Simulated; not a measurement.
**Single-point calculation of SiO$_{2}$**

The run: single-point calculation of SiO$_{2}$ (P2₁, 12 atoms in the cell). Method and program: DFT, PBEsol, plane waves, PAW.

The structure derives from a Materials Project entry. Figures and captions count atoms from 1; the log counts them from 0 in places.

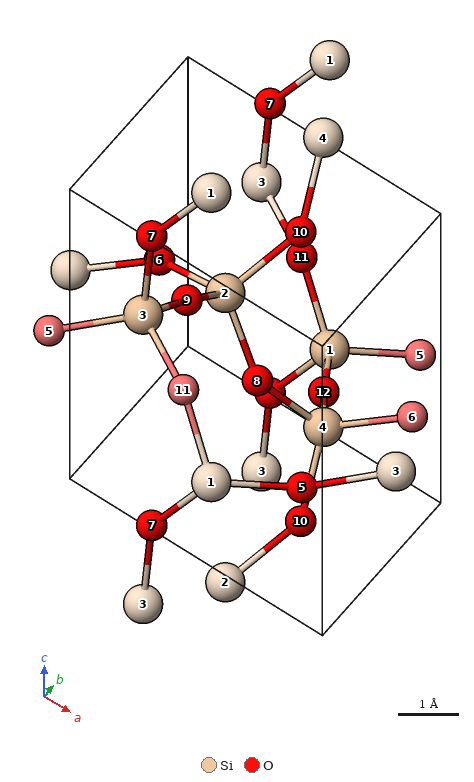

*The structure as given in the input (ball-and-stick view of the cell of the calculation, seen slightly off an axis; neighbours outside the cell are drawn fainter; atoms are numbered from 1 in the order of the input). An atom can appear more than once, as a periodic image.*

Near neighbours in the periodic cell (some may lie outside the picture): Si has 4 O at 1.61 to 1.62 Å; O has 2 Si at 1.61 to 1.62 Å.

### The input
```yaml
crystal:
  lattice:
    - [4.9794672424, 0.0, 0.0213672588]
    - [0.0, 8.323696553, 0.0]
    - [-2.469791744, 0.0, 4.3754917696]
  atoms:
    - { symbol: Si, position: [0.5893727051, 0.9383208919, 0.3361486879] }
    - { symbol: Si, position: [0.4106272949, 0.4383208919, 0.6638513121] }
    - { symbol: Si, position: [0.2606912272, 0.0641130334, 0.6789540599] }
    - { symbol: Si, position: [0.7393087728, 0.5641130334, 0.3210459401] }
    - { symbol: O, position: [0.8988271832, 0.0426548388, 0.437314655] }
    - { symbol: O, position: [0.1011728168, 0.5426548388, 0.562685345] }
    - { symbol: O, position: [0.3224639971, 0.0049718662, 0.0111509067] }
    - { symbol: O, position: [0.5293849236, 0.4562243655, 0.4172909996] }
    - { symbol: O, position: [0.3463486276, 0.2512160041, 0.6900571594] }
    - { symbol: O, position: [0.6775360029, 0.5049718662, 0.9888490933] }
    - { symbol: O, position: [0.4706150764, 0.9562243655, 0.5827090004] }
    - { symbol: O, position: [0.6536513724, 0.7512160041, 0.3099428406] }
basis:
  ecutwfc: "400 K"
kpoints:
  mp_grid: { grid: [6, 4, 6] }
hamiltonian:
  xc: pbesol
scf:
  occupations: { method: gaussian, width: 0.02 }
  max_iter: 60
output:
  forces: true
  eigenvalues: true
  stress: true
```

Launched with:
```bash
dft run input.yaml --threads 2 --pin off --max-ram 5120MiB --backend cpu --events-out ev --progress --plain --runs-dir out
```

### What the program printed
```
Error: inconsistent input (basis.ecutwfc, kpoints): the smallest per-k basis holds n_pw = 0 plane waves (k-point 1, counted from 0 among those solved) but the deck needs at least 33 band(s) per channel, and no run solves more bands than the smallest per-k basis has plane waves; raise basis.ecutwfc until the smallest per-k basis, which caps the automatic band count, holds at least 33 plane waves
```

### Outcome

| quantity | value |
| --- | --- |
| outcome | refused by the program |
| space group (tolerance 0.01 Å) | P2₁ (4) |
| hardware | 2 threads of Arm Neoverse V1, 24 GiB of memory available, shared host |

A setting was made wrong on purpose: a cutoff in the wrong unit (`basis.ecutwfc`). The program refused the input: “inconsistent input (basis.ecutwfc, kpoints): the smallest per-k basis holds n_pw = 0 plane waves (k-point 1, counted from 0 among those solved) but the deck needs at least 33 band(s) per channel, and no run solves more bands than the smallest per-k basis has plane waves …”

Timing: the run behind this (12 atoms in its input) lasted 0.08 s of wall time on 2 threads of Arm Neoverse V1. The machine was shared with other jobs. The program was a development build.
